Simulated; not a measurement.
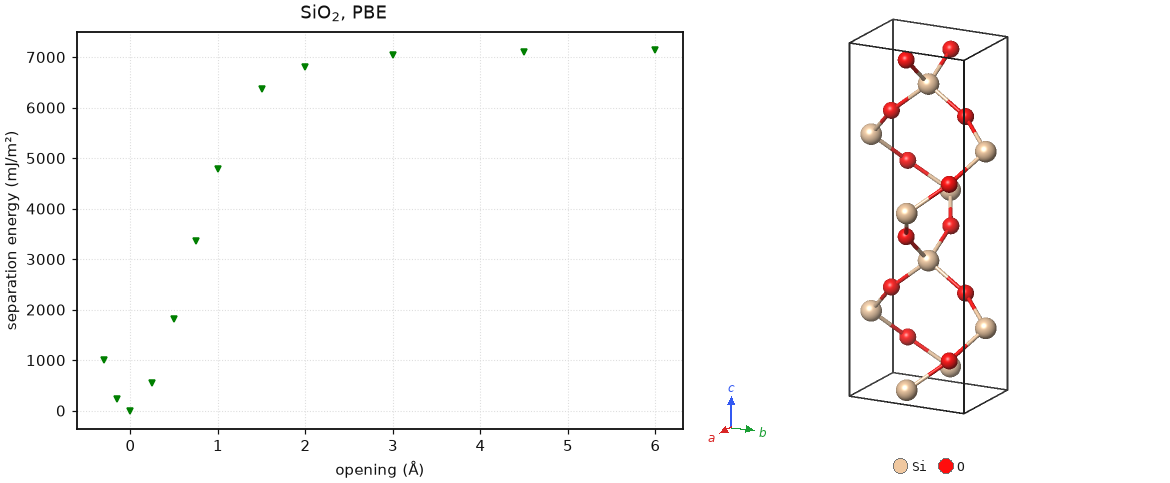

The figure shows the separation energy against opening for SiO₂, space group P6_422 (No. 181). The cell is drawn beside the plot.

The given structure:
```
CELL_PARAMETERS angstrom
-5.10538 0.00000 0.00000
-2.55269 -4.42139 0.00000
0.00000 0.00000 11.17009
ATOMIC_POSITIONS crystal
Si 0.50000 0.50000 0.87502
Si 0.50000 0.50000 0.37502
Si 0.00000 0.50000 0.04168
Si 0.00000 0.50000 0.54168
Si 0.50000 0.00000 0.70835
Si 0.50000 0.00000 0.20835
O 0.20802 0.20802 0.12502
O 0.20802 0.20802 0.62502
O 0.79198 0.41604 0.95835
O 0.79198 0.41604 0.45835
O 0.41604 0.79198 0.79168
O 0.41604 0.79198 0.29168
O 0.79198 0.79198 0.12502
O 0.79198 0.79198 0.62502
O 0.20802 0.58396 0.95835
O 0.20802 0.58396 0.45835
O 0.58396 0.20802 0.79168
O 0.58396 0.20802 0.29168
```

How it was computed, with an electronic-structure code: rigid opening of a crystal across a plane by lengthening cell vector c along the normal, one cut a cell, unrelaxed, by plane-wave density functional theory with PAW datasets, free energies less that of the undisturbed cell; scalar-relativistic. Level: PBE, no spin polarisation.

| setting | value |
| --- | --- |
| wave cutoff | 420 eV |
| k mesh | 5×5×2 |
| occupations | Gaussian |
| smearing width | 0.05 eV |
| k shift | (0, 0, 0) (mesh steps) |
| start | relaxed |
| height of the cut | 0 (fraction of cell vector c) |

From this curve and the settings, what does the calculation give for the traction and gap on the k mesh at the same points?

The traction goes from −67 GPa at opening −0.30 Å to 0 GPa at 6.00 Å, not monotonically, with a high of 61 GPa at 0.75 Å. The gap on the k mesh is closed at 4 of the 12 points and is largest, 5.555 eV, at 0.00 Å.

| opening (Å) | traction (GPa) | gap on the k mesh (eV) |
| --- | --- | --- |
| −0.30 | −67 | 5.150 |
| −0.15 | −33 | 5.425 |
| 0.00 | 0 | 5.555 |
| 0.25 | 40 | 4.673 |
| 0.50 | 59 | 3.192 |
| 0.75 | 61 | 1.555 |
| 1.00 | 52 | 0.235 |
| 1.50 | 15 | 0.000 |
| 2.00 | 5 | 0.064 |
| 3.00 | 1 | 0.000 |
| 4.50 | 0 | 0.000 |
| 6.00 | 0 | 0.000 |

Keep in mind: gap closes along the scan on a mesh chosen for the insulator; odd k mesh can miss points on the zone edge.

Run times: 12 of the runs behind this (PBE single point; inputs of 18 atoms) needed 4.3 to 50 s of wall time each (median 20 s), on 2 threads of AMD EPYC 7B13 (Zen 3). Launch command: `dft run input.yaml --threads 2 --pin off --max-ram 5120MiB --backend cpu --events-out ev --progress --plain --runs-dir out`. The hosts were shared, and the program was a development build.
